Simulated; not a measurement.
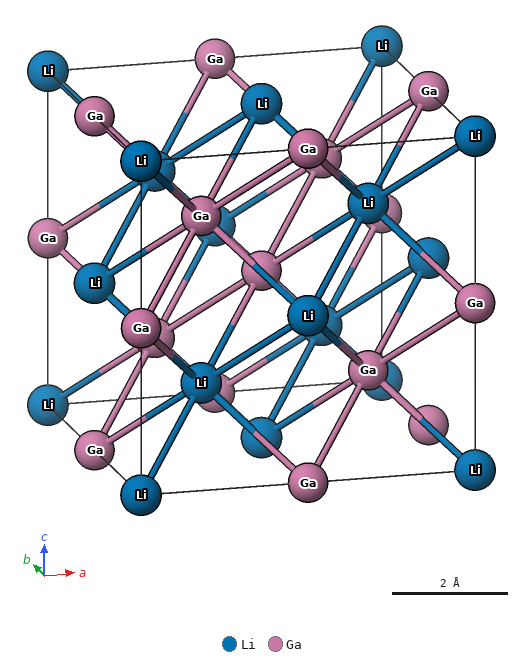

Lattice vibrations of solid LiGa, space group Fd-3m (No. 227), at the zone centre. Style: ball-and-stick. Shown: the conventional cell (4 times the calculation's cell), slightly off an axis. Lengths and directions refer to the drawn axes.

Level of theory: DFT LDA, scalar-relativistic, plane waves, PAW.

Input file:
```yaml
crystal:
  lattice:
    - [0.0, 3.0275137251, 3.0275137251]
    - [3.0275137251, 0.0, 3.0275137251]
    - [3.0275137251, 3.0275137251, 0.0]
  atoms:
    - { symbol: Li, position: [0.0, 0.0, 0.0] }
    - { symbol: Li, position: [0.25, 0.25, 0.25] }
    - { symbol: Ga, position: [0.5, 0.5, 0.5] }
    - { symbol: Ga, position: [0.75, 0.75, 0.75] }
basis:
  ecutwfc: 420
kpoints:
  mp_grid: { grid: [12, 12, 12] }
hamiltonian:
  xc: lda
scf:
  occupations: { method: fermi_dirac, width: 0.15 }
output:
  eigenvalues: true
phonons:
  method: dfpt
  eigenvectors: true
```

Command:
```bash
dft run input.yaml --threads 1 --pin off --max-ram 3072MiB --backend cpu --events-out ev --progress --plain --runs-dir out
```

The frequencies depend somewhat on the k-mesh and the smearing.

### List the optical modes.

The calculation's cell holds 4 atoms, so there are 9 optical modes, in 3 levels. The optical modes span 2T₂g + T₁u. No level is unstable.

```json
{"level": "1", "symmetry": "T₂g", "frequency (cm⁻¹)": "182", "activity": "Raman-active"}
{"level": "2", "symmetry": "T₁u", "frequency (cm⁻¹)": "259", "activity": "infrared-active"}
{"level": "3", "symmetry": "T₂g", "frequency (cm⁻¹)": "374", "activity": "Raman-active"}
```

In this calculation the crystal has no gap, so free carriers would screen its infrared response.

The modes drawn as arrows (one member of each degenerate set):

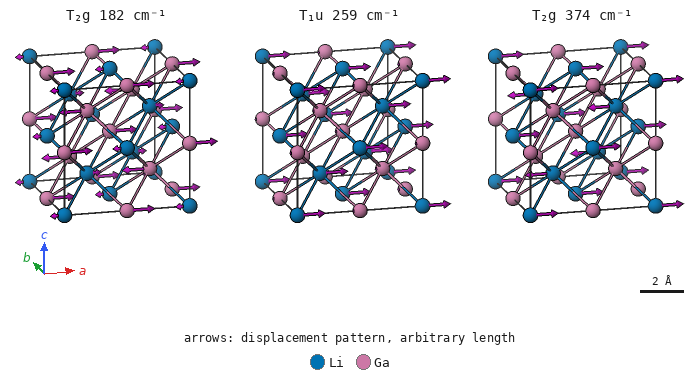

Timing: a run of the LDA phonon calculation behind this took 55 s of wall time on one thread of Arm Neoverse V2, with a peak memory of 0.89 GiB. The host was shared, so the time is rough. The program was a development build.
